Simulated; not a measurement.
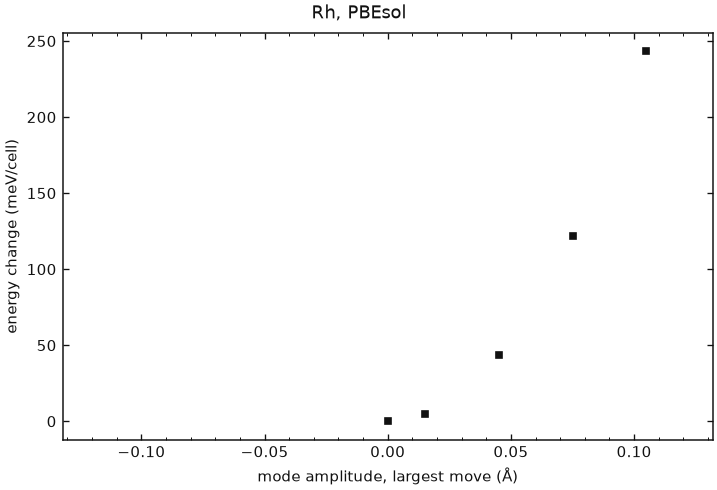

Plotted: energy change against mode amplitude for Rh, space group Fm-3m (No. 225).

The given structure:
```
CELL_PARAMETERS angstrom
0.00000 -1.89000 -1.89000
0.00000 1.89000 -1.89000
3.77999 0.00000 0.00000
ATOMIC_POSITIONS crystal
Rh 0.50000 0.50000 0.50000
Rh 0.00000 0.00000 0.00000
```

Displacement pattern for amplitude 1 (x, y, z for each atom, in the order of the cell):
| atom | x | y | z |
| --- | --- | --- | --- |
| Rh1 | 1.00 | 0.00 | 0.00 |
| Rh2 | −1.00 | 0.00 | 0.00 |

Method: a normal mode of the cell frozen into a crystal at growing amplitude, by plane-wave density functional theory with PAW datasets, free energies less that of the undisturbed cell; scalar-relativistic. Level: PBEsol, no spin polarisation.

- wave cutoff: 420 eV
- k mesh: 22×22×16
- occupations: Gaussian
- smearing width: 0.15 eV
- k shift: (0, 0, 0) (mesh steps)
- start: relaxed

The points at mode amplitude −0.09, −0.03, 0.06 and 0.12 follow from computed ones by symmetry.

The points at mode amplitude −0.120 Å, −0.090 Å, −0.060 Å, −0.030 Å, 0.030 Å, 0.060 Å, 0.090 Å and 0.120 Å are left out of the plot. What values does the calculation give there?

| mode amplitude, largest move (Å) | energy change (meV/cell) |
| --- | --- |
| −0.120 | 321.3 |
| −0.090 | 177.2 |
| −0.060 | 77.7 |
| −0.030 | 19.3 |
| 0.030 | 19.3 |
| 0.060 | 77.7 |
| 0.090 | 177.2 |
| 0.120 | 321.3 |

Timing: 9 of the runs behind this (PBEsol single point; inputs of 2 atoms) took 7.9 to 12 s of wall time each (median 8.4 s), on 2 threads of Arm Neoverse V2. Launch command: `dft run input.yaml --threads 2 --pin off --max-ram 5120MiB --backend cpu --events-out ev --progress --plain --runs-dir out`. The hosts were shared, so the times are rough. The program was a development build.
